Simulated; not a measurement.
# Run report: Na2Au, band-structure calculation (part 2 of 2)

The same run, continued: Na2Au (6 atoms in the cell); DFT PBE, spin-orbit coupling, plane waves, PAW; cutoff 420 eV, 8×8×8 k-mesh, Gaussian smearing of 0.1 eV. The structure derives from an entry of the Crystallography Open Database.

Output, continued:
```
  k-point 1: bands = ["-98.7693", "-98.7693", "-98.7644", "-98.7644", "-62.5174", "-62.5174", "-62.5005", "-62.5005", "-46.1393", "-46.1393", "-46.1376", "-46.1376", "-46.1343", "-46.1343", "-46.1342", "-46.1342", "-46.0361", "-46.0361", "-45.9716", "-45.9716", "-45.9563", "-45.9563", "-45.9246", "-45.9246", "-18.2003", "-18.2003", "-18.1992", "-18.1992", "-18.1807", "-18.1807", "-18.1660", "-18.1660", "-18.0442", "-18.0442", "-18.0418", "-18.0418", "-18.0095", "-18.0095", "-18.0073", "-18.0073", "-17.9788", "-17.9788", "-17.9766", "-17.9766", "-17.9752", "-17.9752", "-17.9721", "-17.9721", "0.1678", "0.1678", "1.1750", "1.1750", "1.4164", "1.4164", "1.4244", "1.4244", "1.5340", "1.5340", "2.5746", "2.5746", "2.8447", "2.8447", "3.3074", "3.3074", "3.3525", "3.3525", "3.3740", "3.3740", "3.9867", "3.9867", "6.1563", "6.1563", "7.2855", "7.2855", "7.4387", "7.4387", "8.0033", "8.0033", "8.0333", "8.0333", "8.8348", "8.8348", "9.4458", "9.4458", "9.8006", "9.8006", "10.6174", "10.6174", "11.2169", "11.2169"]
  k-point 2: bands = ["-98.7693", "-98.7693", "-98.7644", "-98.7644", "-62.5174", "-62.5174", "-62.5005", "-62.5005", "-46.1396", "-46.1396", "-46.1378", "-46.1378", "-46.1345", "-46.1345", "-46.1343", "-46.1343", "-46.0358", "-46.0358", "-45.9712", "-45.9712", "-45.9563", "-45.9563", "-45.9244", "-45.9244", "-18.2002", "-18.2002", "-18.1982", "-18.1982", "-18.1803", "-18.1803", "-18.1683", "-18.1683", "-18.0437", "-18.0437", "-18.0404", "-18.0404", "-18.0105", "-18.0105", "-18.0071", "-18.0071", "-17.9787", "-17.9787", "-17.9769", "-17.9769", "-17.9757", "-17.9757", "-17.9728", "-17.9728", "0.2228", "0.2228", "1.1806", "1.1806", "1.4285", "1.4285", "1.4966", "1.4966", "1.6011", "1.6011", "2.5783", "2.5783", "2.8483", "2.8483", "3.2751", "3.2751", "3.3368", "3.3368", "3.3824", "3.3824", "3.9855", "3.9855", "5.1822", "5.1822", "7.2597", "7.2597", "7.5238", "7.5238", "7.8311", "7.8311", "8.4760", "8.4760", "8.5162", "8.5162", "10.0654", "10.0654", "10.1726", "10.1726", "10.9119", "10.9119", "11.2600", "11.2600"]
  k-point 58: bands = ["-98.7693", "-98.7693", "-98.7644", "-98.7644", "-62.5174", "-62.5174", "-62.5005", "-62.5005", "-46.1404", "-46.1404", "-46.1385", "-46.1385", "-46.1362", "-46.1362", "-46.1346", "-46.1346", "-46.0345", "-46.0345", "-45.9695", "-45.9695", "-45.9563", "-45.9563", "-45.9240", "-45.9240", "-18.1986", "-18.1986", "-18.1938", "-18.1938", "-18.1812", "-18.1812", "-18.1772", "-18.1772", "-18.0407", "-18.0407", "-18.0326", "-18.0326", "-18.0173", "-18.0173", "-18.0083", "-18.0083", "-17.9846", "-17.9846", "-17.9806", "-17.9806", "-17.9736", "-17.9736", "-17.9684", "-17.9684", "0.3693", "0.3693", "1.2106", "1.2106", "1.4449", "1.4449", "1.5437", "1.5437", "2.3137", "2.3137", "2.5952", "2.5952", "2.8439", "2.8439", "3.0937", "3.0937", "3.2847", "3.2847", "3.5112", "3.5112", "3.9839", "3.9839", "4.9797", "4.9797", "5.2908", "5.2908", "6.3972", "6.3972", "6.4736", "6.4736", "7.1662", "7.1662", "10.6506", "10.6506", "11.3727", "11.3727", "11.6341", "11.6341", "11.6745", "11.6745", "13.2506", "13.2506"]
--- Löwdin populations: 6 sites ---
  site symbol       q [e]
     0     Na      8.7786
     1     Na      8.7786
     2     Na      8.7786
     3     Na      8.7786
     4     Au     19.2431
     5     Au     19.2431
  spilling = 0.005400 (of n_electrons = 74.000000)
```

File populations.tsv:
```
# site	symbol	l	j	q
# orbitals = lowdin
# n_electrons = 74.000000
# spilling = 0.005400
0	Na	0_2S	0.5	1.992181
0	Na	0_3S	0.5	0.787465
0	Na	1_2P	0.5	1.999639
0	Na	1_2P	1.5	3.999271
1	Na	0_2S	0.5	1.992181
1	Na	0_3S	0.5	0.787465
1	Na	1_2P	0.5	1.999639
1	Na	1_2P	1.5	3.999271
2	Na	0_2S	0.5	1.992181
2	Na	0_3S	0.5	0.787465
2	Na	1_2P	0.5	1.999639
2	Na	1_2P	1.5	3.999271
3	Na	0_2S	0.5	1.992181
3	Na	0_3S	0.5	0.787465
3	Na	1_2P	0.5	1.999639
3	Na	1_2P	1.5	3.999271
4	Au	0_5S	0.5	1.991153
4	Au	0_6S	0.5	1.415337
4	Au	1_5P	0.5	1.999531
4	Au	1_5P	1.5	3.998344
4	Au	2_5D	1.5	3.960775
4	Au	2_5D	2.5	5.877959
5	Au	0_5S	0.5	1.991153
5	Au	0_6S	0.5	1.415337
5	Au	1_5P	0.5	1.999531
5	Au	1_5P	1.5	3.998344
5	Au	2_5D	1.5	3.960775
5	Au	2_5D	2.5	5.877959
```

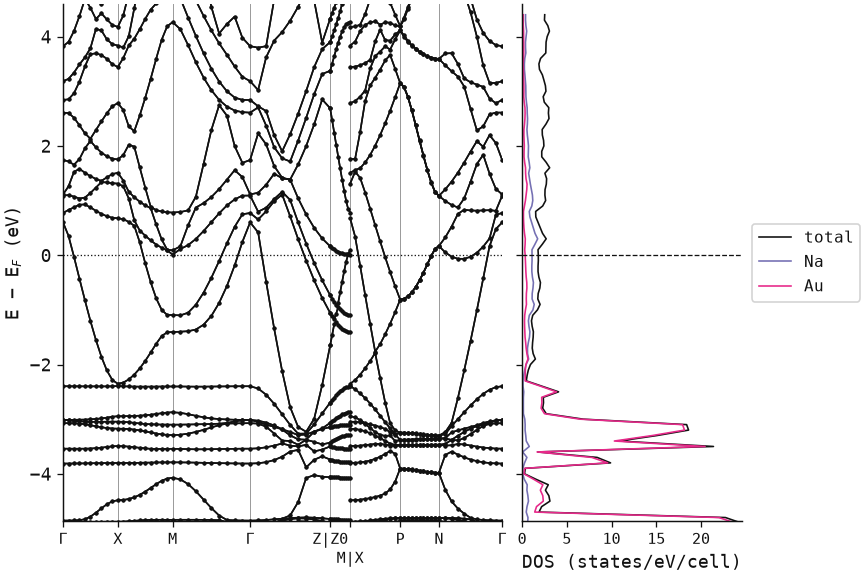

*Band structure along Γ–X–M–Γ–Z|Z0–M|X–P–N–Γ and density of states (projected on Löwdin-orthogonalised atomic shells), with energies from the Fermi level.*

Bands cross the Fermi level: a metal at this level of theory.

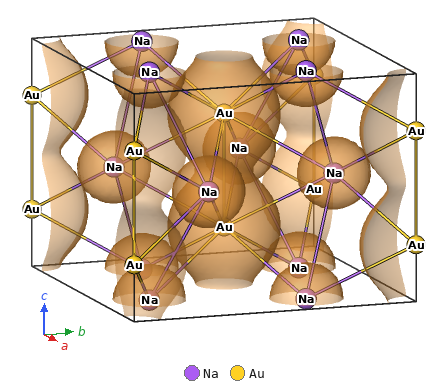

*Isosurface of the valence electron density at 0.2 e/Å³ (orange), seen slightly off an axis. Sticks mark near contacts. The outline is the cell set on symmetry axes.*

At this value the density is joined into chains; it holds about 90 % of the electrons treated as valence (semicore included). It is pinched off along the Na–Au (3.08 Å) and Na–Na (3.28 Å) contacts. On the grid the lowest density along these lines, outside the cores, is 0.34 e/Å³ (Au–Au, 2.85 Å), 0.08 e/Å³ (Na–Au, 3.08 Å) and 0.03 e/Å³ (Na–Na, 3.28 Å). The fields are those of the smooth PAW valence density.

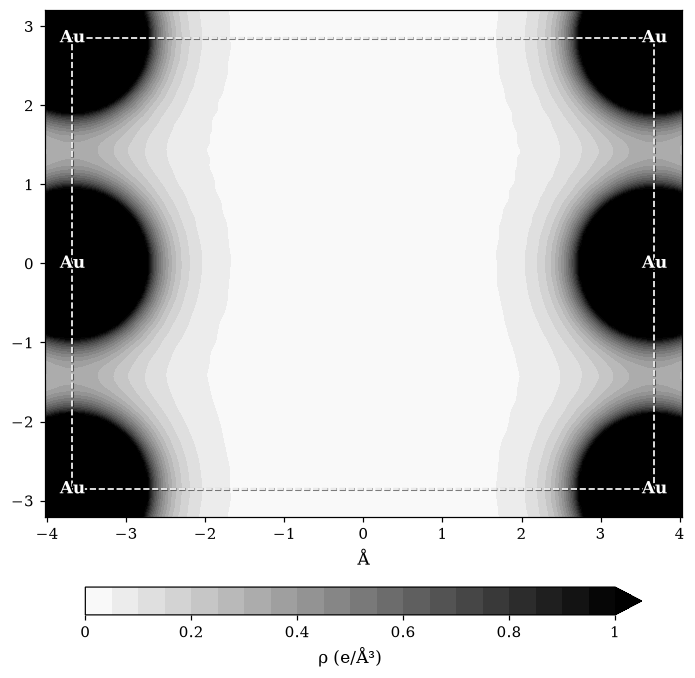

*Valence electron density on the (100) plane of the conventional cell.*

The section cuts through Au sites. Au–Au (2.85 Å): the density is about 0.34 e/Å³ at the midpoint. Away from the nuclei the density in this plane falls to 0.02 e/Å³ at its lowest.

This output came from the following input.

Input file:
```yaml
crystal:
  lattice:
    - [-3.681352874, 3.681352874, 2.8524731805]
    - [3.681352874, -3.681352874, 2.8524731805]
    - [3.681352874, 3.681352874, -2.8524731805]
  atoms:
    - { symbol: Na, position: [0.6725953748, 0.1725953748, 0.8451907497] }
    - { symbol: Na, position: [0.1725953748, 0.3274046252, 0.5] }
    - { symbol: Na, position: [0.3274046252, 0.8274046252, 0.1548092503] }
    - { symbol: Na, position: [0.8274046252, 0.6725953748, 0.5] }
    - { symbol: Au, position: [0.25, 0.25, 0.0] }
    - { symbol: Au, position: [0.75, 0.75, 0.0] }
basis:
  ecutwfc: 420
kpoints:
  mp_grid: { grid: [8, 8, 8] }
  band_path:
    path:
      - [[0.0, 0.0, 0.0], [0.0, 0.0, 0.5], [-0.5, 0.5, 0.5], [0.0, 0.0, 0.0], [0.4000957, 0.4000957, -0.4000957]]
      - [[-0.4000957, 0.5999043, 0.4000957], [-0.5, 0.5, 0.5]]
      - [[0.0, 0.0, 0.5], [0.25, 0.25, 0.25], [0.0, 0.5, 0.0], [0.0, 0.0, 0.0]]
    npoints: 10
hamiltonian:
  xc: pbe
scf:
  occupations: { method: gaussian, width: 0.1 }
output:
  forces: true
  stress: true
  eigenvalues: true
  populations: true
  dos: { projected: true, de: 0.02 }
  bader: false
  write_density: true
  write_potential: true
  elf: true
  volumetric_format: npy
magnetization:
  noncollinear: true
  spin_orbit: true
```

Launch command:
```bash
dft run input.yaml --threads 2 --pin off --max-ram 5120MiB --backend cpu --events-out ev --progress --plain --runs-dir out
```

Key numbers:

- outcome: converged
- space group (tolerance 0.01 Å): I4/mcm (140)
- electrons treated: 74
- free energy: −32321.0185 eV
- Fermi energy: 6.385 eV
- gap on the k-point mesh: none (metallic)
- net moment of the cell: 0.00 μB
- integrated absolute moment: 0.00 μB
- pressure: −0.31 GPa
- largest force (length of the vector): 0.010 eV/Å
- hardware: 2 threads of Arm Neoverse V1, 24 GiB of memory available, shared host
- wall time: 4.1 min (CPU time 8.1 min)
- peak memory: 1.8 GiB
